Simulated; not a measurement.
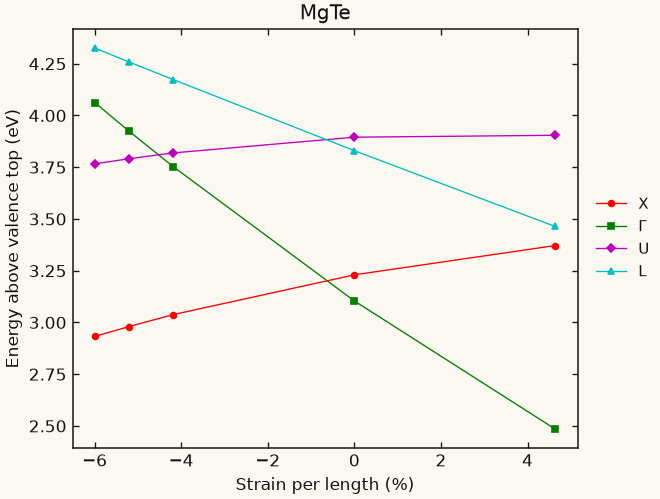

Lowest conduction level at each named k point, counted from the valence-band top at Γ. The names follow the standardised cell of this lattice; in reduced coordinates of the cell that was run, X is (−0.5, −0.5, 0), U is (−0.375, −0.375, 0.25) and L is (0, 0, 0.5).

System: zincblende MgTe, space group F-43m, 2 atoms in the primitive cell, relaxed with r2SCAN; unstrained, cubic a = 6.466 Å. All lengths are scaled by the strain listed; symmetry fixes the atoms. Points keep the names and reduced coordinates of the unstrained primitive cell. r2SCAN, built-in PAW set, no spin polarisation, no spin-orbit coupling, 8×8×8 k mesh, 500 eV cutoff, fixed occupations.

**How does each level move from −5.98 % to +4.63 %?**

X rises by 0.44 eV, Γ falls by 1.57 eV, U rises by 0.13 eV and L falls by 0.86 eV.

**Does the lowest of these conduction levels change place?**

Going by straight lines between the points, the lowest is the one at X up to about −0.6 % and the one at Γ beyond. With the valence top at Γ, the lowest of these transitions turns from indirect to direct near −0.6 %.

**How fast do the levels move with strain?**

Straight lines through the points have slopes of +41 at X, −148 at Γ, +13 at U and −81 at L (meV for each 1 % of strain). The points bend away from straight lines by up to 0.04 eV, so these are means over the range.

The values:
```csv
strain,X (eV),Γ (eV),U (eV),L (eV)
−5.98 %,2.93,4.06,3.77,4.32
−5.21 %,2.98,3.92,3.79,4.26
−4.18 %,3.04,3.75,3.82,4.17
0 %,3.23,3.10,3.90,3.83
+4.63 %,3.37,2.49,3.90,3.46
```

Spin-orbit coupling is left out, which matters for Te. The PAW data sets were made with another functional. LDA, GGA and most meta-GGA functionals understate gaps. The usual form of MgTe is wurtzite or NiAs-type.

Cost: 5 timed runs behind this (r2SCAN single point; inputs of 2 atoms) needed 2.3 to 2.8 s of wall time each (median 2.5 s), on 4 threads of various Arm Neoverse and Intel Xeon processors. Launch command: `dft run input.yaml --threads 4 --pin off --max-ram 5529MiB --backend cpu --events-out ev --progress --plain --runs-dir out`. The hosts were shared with other jobs. The program was a development build.
